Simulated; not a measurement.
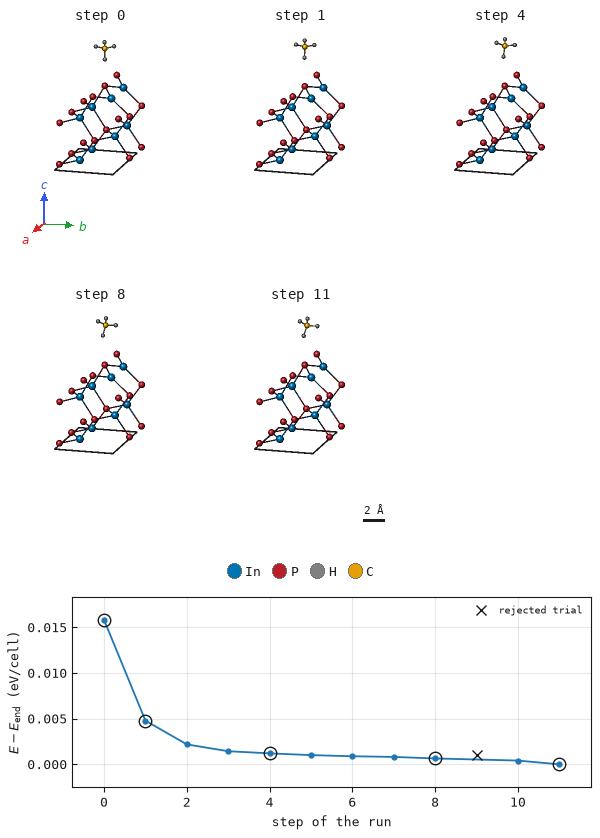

Frames of a constrained relaxation of a slab of composition In$_{8}$P$_{8}$H$_{4}$C (cut from the F-43m phase), marked on the history of the run. Style: ball-and-stick. Shown: the cell of the calculation, outlined in the plane, without the vacuum (origin shifted), slightly off an axis.

Case: CH4 put at a top P site. The slab is the (1 1 0) face of InP with CH4 on it. 8 atoms are held fixed.

Computed with DFT PBE+D3(BJ), scalar-relativistic, plane waves, PAW. (plane-wave cutoff 420 eV; k-point mesh 4 × 5 × 1; occupations gaussian; smearing width 0.05 eV; no spin polarisation; dipole correction; atoms relaxed in a fixed cell; force threshold 0.03 eV/Å; at most 70 steps)

**What happens along the run?**

The atom that moves furthest is an H atom (0.59 Å at 43° to the normal (+c side)). Largest moves by element: H 0.59 Å, C 0.30 Å, P 0.01 Å, In 0.01 Å. The lattice vectors keep their values. Among the contacts that change: C–H 1.090 → 1.096 Å, In–P 2.628 → 2.623 Å. Over 10 accepted moves (11 points after the start) the energy falls by 15.8 meV per cell of the calculation. The largest force component left free by the constraints goes from 0.18 to 0.0082 eV/Å. The line search rejected the trial step at point 9 of the run, counted from 0. The forces were under the threshold at step 5 (counted from 0), but the run went on from there. From step 0 to 1: an H atom moves most (0.19 Å), energy −11.0 meV per cell of the calculation. From step 1 to 4: an H atom moves most (0.18 Å), energy −3.6 meV per cell of the calculation. From step 4 to 8: an H atom moves most (0.16 Å), energy −0.6 meV per cell of the calculation. From step 8 to 11: an H atom moves most (0.19 Å), energy −0.6 meV per cell of the calculation.

Limits of the set-up: the periodic images lie only 5.9 Å apart, so the values are limited by the cell's size.

The PBE+D3(BJ) relaxation behind this (21 atoms in its input) took 12 min (wall time) on 4 threads of Arm Neoverse V1, with a peak memory of 3.2 GiB. The command was `dft run input.yaml --threads 4 --pin off --max-ram 10240MiB --backend cpu --events-out ev --progress --plain --runs-dir out`. The host was shared, so the time is rough. The program was a development build.
